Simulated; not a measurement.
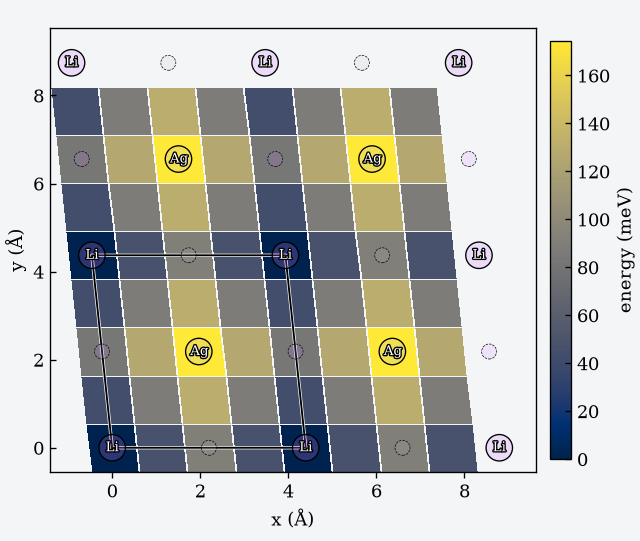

Energy landscape of CO on a LiAg(110) slab cut from the I4_1/amd phase, its upper half relaxed before the scan (8 atoms of substrate and one adsorbate in a 1 × 1 cell). 
- CO (O end down) is moved over the surface cell at a fixed height above a rigid substrate; the origin of the map has the adsorbate above Li7; the height is held at 2.70 Å.
- Places are given modulo a cell vector. The map is drawn in real space over the plane of the surface.
- The grid has 4 × 4 points; 10 points were computed and 6 follow by symmetry.
- Energies: meV, counted from the lowest grid point.
- With one adsorbate in each 1 × 1 cell, its nearest image is 4.4 Å away, so neighbouring adsorbates interact. At a fixed height the lowest place need not be the adsorption site. The runs have no spin polarisation; a magnetic state may lie lower.
- All numbers below come from DFT PBE+D3(BJ), scalar-relativistic, plane waves, PAW. Settings: cutoff 420 eV, k-mesh 6×6×1, gaussian smearing 0.1 eV, no spin polarisation.

Drawn: one coloured cell a grid point, labelled circles for the atoms of the top layer and small ones for the second layer, the outline of one cell of the 2 × 2 shown. 

Question: Describe this landscape.

Answer: The lowest grid point is at the top site over a surface Li atom, (0/4, 0/4) of the cell vectors. The highest grid point, the top site over a surface Ag atom, (2/4, 2/4) of the cell vectors, lies 174 meV above the lowest.

Grid values (meV):

| second ↓, first → | 0/4 | 1/4 | 2/4 | 3/4 |
| --- | --- | --- | --- | --- |
| 3/4 | 44 | 88 | 131 | 87 |
| 2/4 | 83 | 126 | 174 | 126 |
| 1/4 | 44 | 87 | 131 | 88 |
| 0/4 | 0 | 47 | 90 | 47 |

The input of one point:

```yaml
crystal:
  lattice:
    - [4.3952420246, 0.0, 0.0]
    - [-0.4613031002, 4.3709669302, 0.0]
    - [0.0, 0.0, 23.4246431666]
  atoms:
    - { symbol: Li, position: [0.0, 0.5, 0.1707603387] }
    - { symbol: Ag, position: [0.5, 0.0, 0.1707603387] }
    - { symbol: Li, position: [0.0, 0.0, 0.2404931435] }
    - { symbol: Ag, position: [0.5, 0.5, 0.2404931435] }
    - { symbol: Li, position: [0.5, 0.0, 0.3096469053] }
    - { symbol: Ag, position: [0.0, 0.5, 0.3122889804] }
    - { symbol: Li, position: [0.5, 0.5, 0.3873972851] }
    - { symbol: Ag, position: [0.0, 0.0, 0.38183922] }
    - { symbol: O, position: [0.5, 0.5, 0.5026605137] }
    - { symbol: C, position: [0.5, 0.5, 0.551754111] }
basis:
  ecutwfc: 420
kpoints:
  mp_grid: { grid: [6, 6, 1] }
hamiltonian:
  xc: pbe
  dispersion: d3bj
scf:
  occupations: { method: gaussian, width: 0.1 }
output:
  forces: true
  eigenvalues: true
efield:
  axis: 3
  dipole_correction: true
  ramp_width: 0.04
```

Each point was launched as `dft run input.yaml --threads 1 --pin off --max-ram 3072MiB --backend cpu --events-out ev --progress --plain --runs-dir out`. The whole map (10 points run) took 13 min on 1 thread of Arm Neoverse V1, on a shared host.
